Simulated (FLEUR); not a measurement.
# A series of single points on Mn

System: Mn (P6₃/mmc, 2 atoms in the cell).
Method: Kohn-Sham DFT of a periodic cell, LDA, all-electron, spin-polarised (FLEUR MaX-R8.1 (later development tree)).

The 5 runs differ only in the geometry, by an even scaling of the cell at fixed fractional positions. The structure derives from a Materials Project entry.

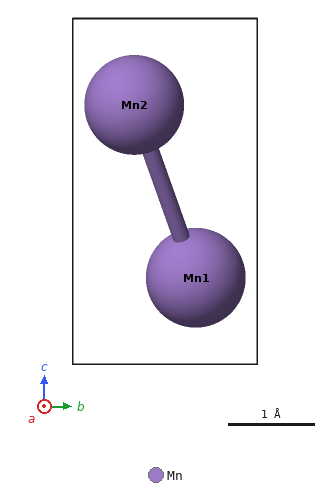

Figure 1. The structure of run 3 (ball-and-stick view of the cell of the calculation, along the a axis; atoms are numbered from 1 in the order of the input). An atom can appear more than once, as a periodic image.

## Input of run 3
```
<?xml version="1.0" encoding="UTF-8" standalone="no"?>
<fleurInput fleurInputVersion="0.39">
   <comment>
      Mn                                                                                                  
   </comment>
   <calculationSetup>
      <cutoffs Kmax="4.67" Gmax="14.5" GmaxXC="14.5" numbands="0"/>
      <scfLoop itmax="60" minDistance="0.00001" maxIterBroyd="15" imix="Anderson" alpha="0.05" precondParam="0.0" spinf="2.0" sdNocoIR="T"/>
      <coreElectrons ctail="T" frcor="F" kcrel="0" coretail_lmax="0"/>
      <xcFunctional name="vwn" relativisticCorrections="F"/>
      <magnetism jspins="2"/>
      <soc l_soc="F" theta="0.0" phi="0.0" spav="F"/>
      <expertModes spex="0" secvar="F"/>
      <geometryOptimization l_f="F" forcealpha="1.0" forcemix="BFGS" epsdisp="0.00001" epsforce="0.00001"/>
      <ldaU l_linMix="F" mixParam="0.05" spinf="1.0"/>
   </calculationSetup>
   <cell>
      <bzIntegration valenceElectrons="30.0" mode="hist" fermiSmearingEnergy="0.00183747">
         <kPointListSelection listName="default-1"/>
         <!-- k-points included here -->
         <xi:include xmlns:xi="http://www.w3.org/2001/XInclude" href="kpts.xml"> </xi:include>
      </bzIntegration>
      <!-- symmetry operations included here -->
      <xi:include xmlns:xi="http://www.w3.org/2001/XInclude" href="sym.xml"> </xi:include>
      <bulkLattice scale="1.0000000000">
         <bravaisMatrix>
            <row-1>    4.6934102967661460     0.0000000000000000     0.0000000000000000</row-1>
            <row-2>   -2.3467051484775592     4.0646125474684043     0.0000000000000000</row-2>
            <row-3>    0.0000000000000000     0.0000000000000000     7.6084058742338971</row-3>
         </bravaisMatrix>
      </bulkLattice>
   </cell>
   <atomSpecies>
      <species name="Manganese 4.000" element="Mn" atomicNumber="25">
         <mtSphere radius="2.1" gridPoints="715" logIncrement="0.017"/>
         <atomicCutoffs lmax="9" lnonsphr="9"/>
         <electronConfig flipSpins="F">
            <coreConfig>(1s1/2) (2s1/2) (2p1/2) (2p3/2)</coreConfig>
            <valenceConfig>(3s1/2) (3p1/2) (3p3/2) (4s1/2) (3d3/2) (3d5/2)</valenceConfig>
            <stateOccupation state="(3d3/2)" spinUp="1.5" spinDown="0.5"/>
            <stateOccupation state="(3d5/2)" spinUp="3.0" spinDown="0.0"/>
         </electronConfig>
         <energyParameters s="4" p="4" d="3" f="4"/>
         <lo type="SCLO" l="0" n="3" eDeriv="0"/>
         <lo type="SCLO" l="1" n="3" eDeriv="0"/>
         <lo type="SCLO" l="1" n="3" eDeriv="1"/>
         <lo type="SCLO" l="2" n="3" eDeriv="2"/>
         <lo type="SCLO" l="3" n="4" eDeriv="2"/>
      </species>
   </atomSpecies>
   <atomGroups>
      <atomGroup species="Manganese 4.000">
         <relPos label="                   1">1.000/3.000 -1.000/3.000 1.000/4.000</relPos>
         <relPos label="                   2">-1.000/3.000 1.000/3.000 -1.000/4.000</relPos>
         <force calculate="T" relaxXYZ="TTT"/>
      </atomGroup>
   </atomGroups>
   <output dos="F" band="F" slice="F">
      <checks vchk="F" cdinf="F"/>
      <bandDOS minEnergy="-.5*Htr" maxEnergy="0.5*Htr" sigma="0.015" storeEVData="T"/>
      <vacuumDOS vacdos="F" integ="F" star="F" nstars="0" locx1="0.0" locy1="0.0" locx2="0.0" locy2="0.0" nstm="0" tworkf="0.0"/>
      <unfoldingBand unfoldBand="F" supercellX="1" supercellY="1" supercellZ="1"/>
      <plotting iplot="0" polar="F">
         <plot TwoD="T" vec1="  1.0  0.0  0.0" vec2="  0.0  1.0  0.0" vec3="  0.0  0.0  1.0" zero="  0.0  0.0  0.0" file="plot"/>
      </plotting>
      <chargeDensitySlicing numkpt="0" minEigenval="0.0" maxEigenval="0.0" nnne="0" pallst="F"/>
      <specialOutput eonly="F"/>
      <moessbauerParams electricFieldGradient="T" isomerShift="T" coreHyperfine="T" valenceHyperfine="T"/>
      <magneticCircularDichroism mcd="F" energyLo="-10.0" energyUp="0.0"/>
   </output>
  <!-- We include the file relax.xml here to enable relaxations (see documentation) -->
  <xi:include xmlns:xi="http://www.w3.org/2001/XInclude" href="relax.xml"> <xi:fallback/> </xi:include>
</fleurInput>
```

Command:
```bash
inpgen -f crystal.txt -profile fastHighL; fleur_MPI
```

Run 4 has the same physical settings and fractional positions; its lattice vectors (Å) are:
```
   2.516329    0.000000    0.000000
  -1.258165    2.179205    0.000000
   0.000000    0.000000    4.079177
```

## Results, with one run withheld

| run | volume per atom (Å³) | free energy per atom, from the lowest run given (meV) |
| --- | --- | --- |
| 1 | 10.109 | 0.00 |
| 2 | 10.324 | 7.44 |
| 3 | 10.754 | 46.18 |
| 4 | 11.184 | ? |
| 5 | 11.399 | 151.75 |

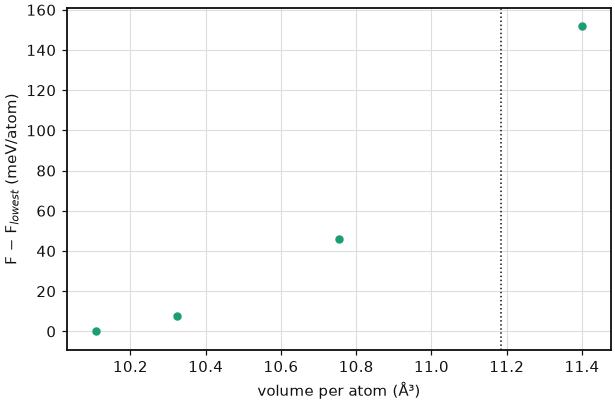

Figure 2. Free energy per atom of the runs given; the dotted line marks run 4.

Fit the runs given and predict run 4.

A quadratic polynomial in V^(−2/3) (the Birch–Murnaghan form), fitted to the 4 runs given, misses them by at most 0.07 meV per atom. With x = V^(−2/3) − 0.20687 Å⁻², it reads F = 31.847 − 8025.7 x + 4.9624e+05 x² (meV per atom). At run 4 it gives 111.05 meV per atom, and the run itself gives 111.16. The fit has no minimum inside this range.

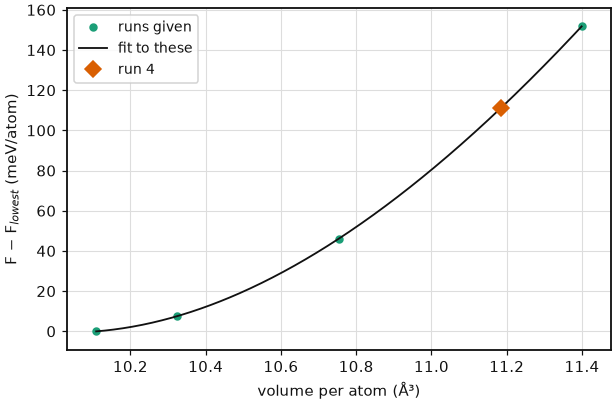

Figure 3. The fit and the withheld run.

## Output (run 4)
```
Welcome to FLEUR        (www.flapw.de)
      MaX-Release 8.1          (www.max-centre.eu)

 ========== k-point set info ==========
 Selected k-point list: default-1
 k-point list type: mesh
 12 x 12 x 7
 Number of k points: 76

 ------------Calculation Setup---------------------------
 Number of MPI-tasks      :            1
 Number of PE/node        :            1
 Number of OMP-threads    :            1
 Most efficient MPI parallelization for:
           1           2           4          19          38          76
 Additional eigenvalue parallelization possible
 Number of basis functions:          346
 Approximate size of matrices (H+S) per k-point:         0.002 GB
 --------------------------------------------------------

 Iteration:     1   Distance:      43.24527283 me/bohr^3

 Iteration:     2   Distance:      41.06144239 me/bohr^3

 Iteration:     3   Distance:      19.83100437 me/bohr^3

 Iteration:     4   Distance:      37.80846192 me/bohr^3

 Iteration:     5   Distance:      21.10454372 me/bohr^3

 Iteration:     6   Distance:      21.44320637 me/bohr^3

 Iteration:     7   Distance:      21.70180975 me/bohr^3

 Iteration:     8   Distance:      13.29835378 me/bohr^3

 Iteration:     9   Distance:      10.53461329 me/bohr^3

 Iteration:    10   Distance:      11.07009421 me/bohr^3

 Iteration:    11   Distance:      12.70407985 me/bohr^3

 Iteration:    12   Distance:       8.86544247 me/bohr^3

 Iteration:    13   Distance:       6.95267892 me/bohr^3

 Iteration:    14   Distance:       6.85056486 me/bohr^3

 Iteration:    15   Distance:       7.86595846 me/bohr^3

 Iteration:    16   Distance:       7.75606279 me/bohr^3

 Iteration:    17   Distance:       6.86689122 me/bohr^3

 Iteration:    18   Distance:       3.52153527 me/bohr^3

 Iteration:    19   Distance:       4.30522572 me/bohr^3

 Iteration:    20   Distance:       1.07846013 me/bohr^3

 Iteration:    21   Distance:       1.09768224 me/bohr^3

 Iteration:    22   Distance:       0.55567921 me/bohr^3

 Iteration:    23   Distance:       0.33181640 me/bohr^3

 Iteration:    24   Distance:       0.77632633 me/bohr^3

 Iteration:    25   Distance:       0.07949830 me/bohr^3

 Iteration:    26   Distance:       0.11067054 me/bohr^3

 Iteration:    27   Distance:       0.00602993 me/bohr^3

 Iteration:    28   Distance:       0.02191502 me/bohr^3

 Iteration:    29   Distance:       0.00104947 me/bohr^3

 Iteration:    30   Distance:       0.00102842 me/bohr^3

 Iteration:    31   Distance:       0.00073742 me/bohr^3

 Iteration:    32   Distance:       0.00027424 me/bohr^3

 Iteration:    33   Distance:       0.00007127 me/bohr^3

 Iteration:    34   Distance:       0.00002021 me/bohr^3

 Iteration:    35   Distance:       0.00002119 me/bohr^3

 Iteration:    36   Distance:       0.00000551 me/bohr^3

 ********************************************************************
 Run finished successfully
 Stop message:
   all done
 ********************************************************************
```

Timing: 5 timed runs behind this (LDA equation of state; inputs of 2 atoms) took 96 s to 3 min of wall time each (median 1.8 min), on one thread of AMD EPYC 7R43 (Zen 3). The hosts were shared with other jobs, which can slow a run.
